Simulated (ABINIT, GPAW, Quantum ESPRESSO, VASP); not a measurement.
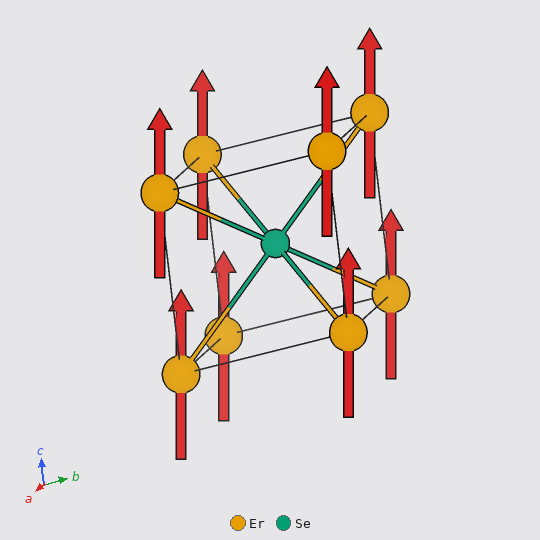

ErSe, rock salt (NaCl type), space group Fm-3m (No. 225), a = 5.675 Å, b = 5.675 Å, c = 5.675 Å, α = 90.00°, β = 90.00°, γ = 90.00°. The run's cell of 2 atoms, with the site moments from Quantum ESPRESSO (SSSP 1.3 efficiency) as arrows (above 0.25 μB; red up, blue down). The cell is a structure listed in the Materials Project. It needn't be the stable form of this composition.

One fixed geometry in four programs or potential sets. Alike in all runs: functional PBE; k mesh 8 × 8 × 8 on the run's cell of 2 atoms; occupations fermi-dirac, width 0.05 eV; collinear spin, ferromagnetic start; no spin-orbit coupling. All runs are metallic.

| program | pressure (GPa) | net moment (μB per cell of 2) |
| --- | --- | --- |
| Quantum ESPRESSO (SSSP 1.3 efficiency) | 5.1 | 2.23 |
| ABINIT (JTH PAW PBE v2.0) | 6.9 | 2.29 |
| GPAW (PAW data 1.2.1) | 6.3 | 2.19 |
| VASP (PBE potentials, release 64 Er, Se) | ? | ? |

**Estimate the row of VASP (PBE potentials, release 64 Er, Se).**

A pressure of 5.9 GPa and a moment of 2.27 μB. The other rows span 5.1 to 6.9 GPa and 2.19 to 2.29 μB.

**Is this cell larger or smaller than the equilibrium cell of this functional?**

Smaller: all pressures given are positive (5.1 to 6.9 GPa), so its volume would grow.

Plane-wave pressures hold the error of each finite cutoff. Each run keeps the magnetic state that it reached from a ferromagnetic start.

Notes on single rows: GPAW (PAW data 1.2.1): one-centre terms of the f shell are cut off.

Caveat: semilocal functionals underestimate gaps, so a compound with a small gap can come out metallic; semilocal functionals without U treat localised f shells poorly, and where the shell is open runs can settle in different occupations.

Wall time with 2 atoms in the input: PBE single point in Quantum ESPRESSO, 3 min on one thread. The hosts were shared. The version of Quantum ESPRESSO was 7.5.
